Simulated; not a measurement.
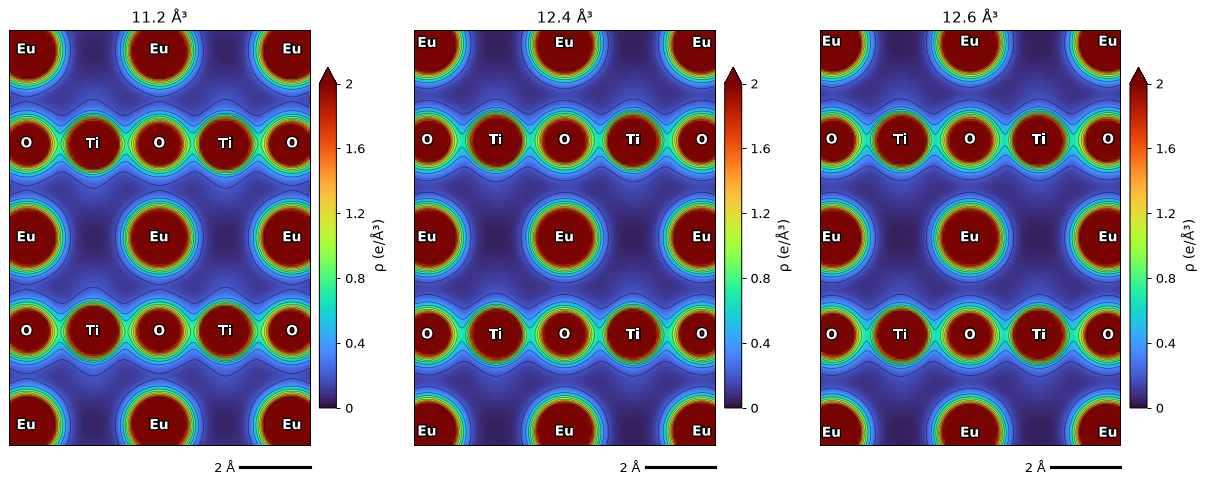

EuTiO$_{3}$. The valence charge density (pseudo) of cells scaled evenly to different volumes (given per atom above each panel), on the (110) plane of each (indices in the axes of the cell below), at one length scale and on one colour scale.

No Hubbard U on the f states and no spin–orbit coupling; spin-polarised.

Theory: Kohn-Sham DFT of a periodic cell, PBEsol with D3(BJ), built-in PAW.

In a PAW calculation such maps are meaningful between the atoms, not at the nuclei.

The largest cell:

```xyz
5
Lattice="3.9816 0.0000 0.0000 0.0000 3.9816 0.0000 0.0000 0.0000 3.9816" Properties=species:S:1:pos:R:3 pbc="T T T"
Eu    0.0000    0.0000    0.0000
Ti    1.9908    1.9908    1.9908
O     1.9908    0.0000    1.9908
O     0.0000    1.9908    1.9908
O     1.9908    1.9908    0.0000
```

| volume (Å³/atom) | Ti–O contact in the plane (Å) | ρ at its midpoint (e/Å³) | pressure (GPa) | largest moment (μB) | 
| --- | --- | --- | --- | --- |
| 11.19 | 1.913 | 0.778 | 4.4 | 6.59 | 
| 12.15 | 1.965 | ? | ? | ? | 
| 12.39 | 1.978 | 0.664 | −13.7 | 6.63 | 
| 12.62 | 1.991 | 0.644 | −16.2 | 6.64 | 

**Estimate the missing row, and compare with the calculation.**

Over the known rows ln ρ falls by 2.43 per Å of Ti–O distance (a least-squares line), which gives 0.686 e/Å³ at 1.965 Å; the calculation gives 0.684 e/Å³. For the pressure, a straight line in volume between the neighbouring rows gives −10.1 GPa; the calculation gives −10.8, lower because pressure rises ever faster on compression. For the largest moment, a straight line in volume between the neighbouring rows gives 6.62 μB; the calculation gives 6.63.

Timing: 4 timed runs behind this (PBEsol+D3(BJ) single point; inputs of 5 atoms) needed 4.9 to 5.4 s of wall time each, on 2 threads of Arm Neoverse V2. Launch command: `dft run input.yaml --threads 2 --pin off --max-ram 5120MiB --backend cpu --events-out ev --progress --plain --runs-dir out`. The hosts were shared, and the program was a development build.
